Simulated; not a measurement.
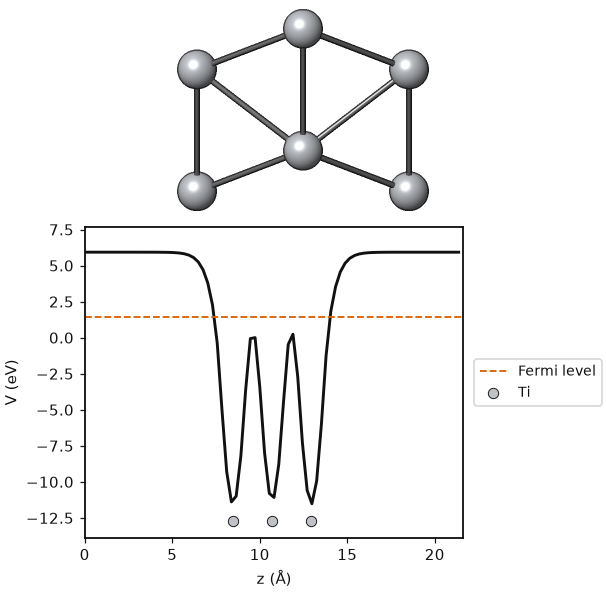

Plane-averaged electrostatic potential energy of an electron across the slab; circles at the bottom mark the heights of the atoms (positions after relaxation). The structure is drawn too.

This input was run:

```
crystal:
  lattice:
    - [2.9357969418, 0.0, 0.0]
    - [-1.4678984709, 2.542474732, 0.0]
    - [0.0, 0.0, 21.6361929089]
  atoms:
    - { symbol: Ti, position: [0.3333333333, 0.6666666667, 0.3928602428] }
    - { symbol: Ti, position: [0.6666666667, 0.3333333333, 0.5] }
    - { symbol: Ti, position: [0.3333333333, 0.6666666667, 0.6071397572] }
basis:
  ecutwfc: 500
kpoints:
  mp_grid: { grid: [12, 12, 1] }
hamiltonian:
  xc: r2scan
scf:
  occupations: { method: gaussian, width: 0.1 }
output:
  forces: true
  eigenvalues: true
  write_density: true
  write_potential: true
  elf: true
  volumetric_format: npy
relax:
  adjacent_minimum: "off"
  f_tol: 0.03
  max_steps: 70
  constraints: [{ sites: [0] }]
efield:
  axis: 3
  dipole_correction: true
  ramp_width: 0.04
```

Launched with:
```bash
dft run input.yaml --threads 2 --pin off --max-ram 5120MiB --backend cpu --events-out ev --progress --plain --runs-dir out
```

Q: What is the work function?

A: The work function is 4.52 eV, the same on both faces. The two vacuum levels agree, so the slab has no net dipole along its normal.

Q: How thick are slab and vacuum?

A: The outermost atoms are 4.4 Å apart, which leaves 17.2 Å of vacuum in a cell 21.6 Å high.

Time and hardware: a run of the r2SCAN relaxation behind this (3 atoms in its input) needed 30 s of wall time on 2 threads of Intel Xeon Platinum 8259CL (Skylake/Cascade Lake), with a peak memory of 0.84 GiB. The host was shared, and the program was a development build.
